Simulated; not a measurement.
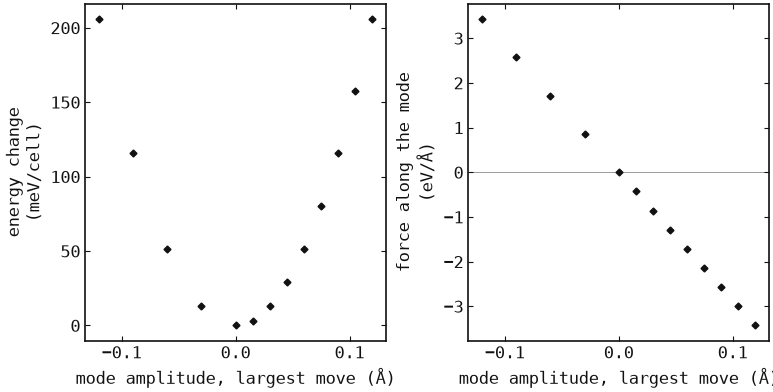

Plotted: energy change and force along the mode against mode amplitude for C, space group R-3m (No. 166).

Starting cell:
```yaml
crystal:
  lattice:
    - [1.25567, 0.72496, 10.33600]
    - [-1.25567, 0.72496, 10.33600]
    - [0.00000, -1.44992, 10.33600]
  atoms:
    - { symbol: C, position: [0.02482, 0.02482, 0.02482] }
    - { symbol: C, position: [0.97518, 0.97518, 0.97518] }
    - { symbol: C, position: [0.10870, 0.10870, 0.10870] }
    - { symbol: C, position: [0.89130, 0.89130, 0.89130] }
    - { symbol: C, position: [0.15837, 0.15837, 0.15837] }
    - { symbol: C, position: [0.84163, 0.84163, 0.84163] }
    - { symbol: C, position: [0.37485, 0.37485, 0.37485] }
    - { symbol: C, position: [0.62515, 0.62515, 0.62515] }
    - { symbol: C, position: [0.42533, 0.42533, 0.42533] }
    - { symbol: C, position: [0.57467, 0.57467, 0.57467] }
```

Displacement pattern for amplitude 1 (x, y, z for each atom, in the order of the cell):
| atom | x | y | z |
| --- | --- | --- | --- |
| C1 | −0.65 | −0.65 | 0.00 |
| C2 | −0.65 | −0.65 | 0.00 |
| C3 | 0.32 | 0.32 | 0.00 |
| C4 | 0.32 | 0.32 | 0.00 |
| C5 | 0.71 | 0.71 | 0.00 |
| C6 | 0.71 | 0.71 | 0.00 |
| C7 | −0.56 | −0.56 | 0.00 |
| C8 | −0.56 | −0.56 | 0.00 |
| C9 | 0.18 | 0.18 | 0.00 |
| C10 | 0.18 | 0.18 | 0.00 |

Method: a normal mode of the cell frozen into a crystal at growing amplitude, by plane-wave density functional theory with PAW datasets, free energies less that of the undisturbed cell; scalar-relativistic. Level: r2SCAN, no spin polarisation.

wave cutoff 500 eV; k mesh 12×12×12; occupations Gaussian; smearing width 0.05 eV; k shift (0, 0, 0) (mesh steps); start relaxed.

The points at mode amplitude −0.09, −0.03, 0.06 and 0.12 follow from computed ones by symmetry.

**Is the starting structure at a minimum along this coordinate?**

Yes: the energy rises on both sides of the starting structure, which is therefore a minimum along this path.

**Read off the course of the force along the mode.**

It falls from 3.43 eV/Å at mode amplitude −0.120 Å to −3.43 eV/Å at 0.120 Å, and changes sign near 0.000 Å.

**What does the calculation give for the harmonic force constant k (E = k x²/2 near the start)?**

28.6 eV/Å².

**What does the calculation give for the phonon wavenumber?**

342 cm⁻¹.

Time and hardware: 8 of the runs behind this (r2SCAN single point; inputs of 10 atoms) took 8.5 to 67 s of wall time each (median 37 s), on 2 threads of AMD EPYC 9R45 (Zen 5) or Intel Xeon 6975P-C (Granite Rapids). Launch command: `dft run input.yaml --threads 2 --pin off --max-ram 5120MiB --backend cpu --events-out ev --progress --plain --runs-dir out`. The hosts were shared, and the program was a development build.
